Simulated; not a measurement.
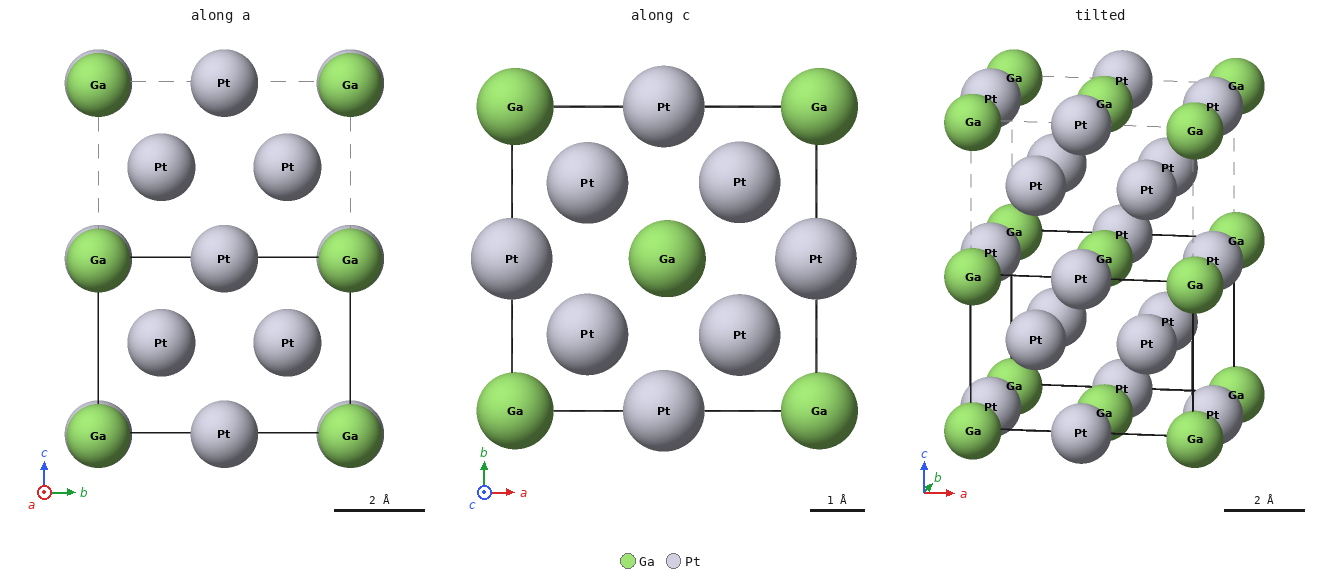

A spheres-only rendering, viewed along the a axis, along the c axis and slightly off an axis. The structure is repeated 1×1×2 times; solid lines mark one conventional unit cell.

It has the composition GaPt3. Space group Cm (No. 8), lattice base-centred monoclinic. Content of the cell: 2 Ga, 6 Pt (Z = 2). Ga sits among twelve Pt in a distorted cuboctahedral arrangement at about 2.7 to 2.9 Å. Each Pt has eight Pt and four Ga in a distorted cuboctahedral arrangement (about 2.7 to 2.9 Å to Pt, 2.7 to 2.9 Å to Ga).

The model was built from a structure listed in the Materials Project. The cell was then strained or its atoms displaced on purpose. A calculation with the program used it as input.

At this level of theory the cell isn't at rest (force components up to 1.2 eV/Å), so its distances can differ from those at equilibrium, the more so the softer the solid.

Cost: the PBE single point behind this (4 atoms in its input) took 95 s of wall time on one thread (processor not recorded). The command was `dft run input.yaml --threads 1 --pin off --max-ram 1331MiB --backend cpu --events-out ev --progress --plain --runs-dir out`. The program was a development build.
